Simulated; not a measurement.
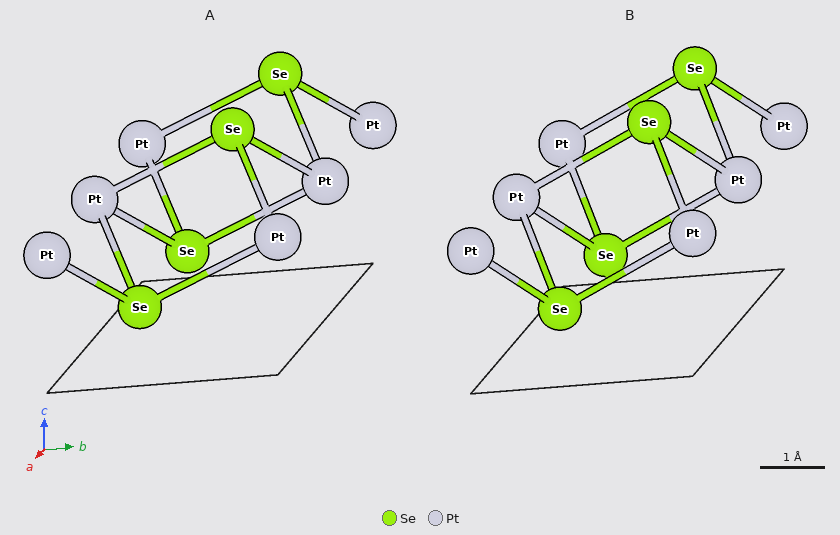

Two geometries of a slab of composition PtSe2 (cut from the P-3m1 phase): one is the relaxed structure, the other was perturbed away from it. A ball-and-stick model of the 2 × 1 repeat of the cell, outlined in the plane, without the vacuum, seen slightly off an axis.

The calculation used DFT PBE+D3(BJ), scalar-relativistic, plane waves, PAW. Settings: plane-wave cutoff 420 eV; k-point mesh 12 × 12 × 1; occupations gaussian; smearing width 0.02 eV; no spin polarisation.

**Which is the distorted one, and what does the distortion cost?**

Structure A is the perturbed one. The sheet is strained in its plane (biaxially) by +4.0 %. The atoms are relaxed. The energy rises by 35.3 meV per atom. In the plane the drawn cell goes a 7.414 → 7.710 Å (+4.0 %), b 3.707 → 3.855 Å (+4.0 %). The largest moves relative to the cell and the layer's centre, 0.081 Å, are those of Se atoms. Pt stays in place. Among the bonded contacts that change: Pt–Se 2.517 → 2.550 Å. The space group stays P-3m1 (No. 164).

Wall-clock times with 3 atoms in the input, where recorded: PBE+D3(BJ) relaxation, 36 s on 2 threads of Arm Neoverse V2; PBE+D3(BJ) cell relaxation, 72 s on 2 threads of Arm Neoverse N1. Each time covers all that its run computed. The hosts were shared, and the program was a development build.
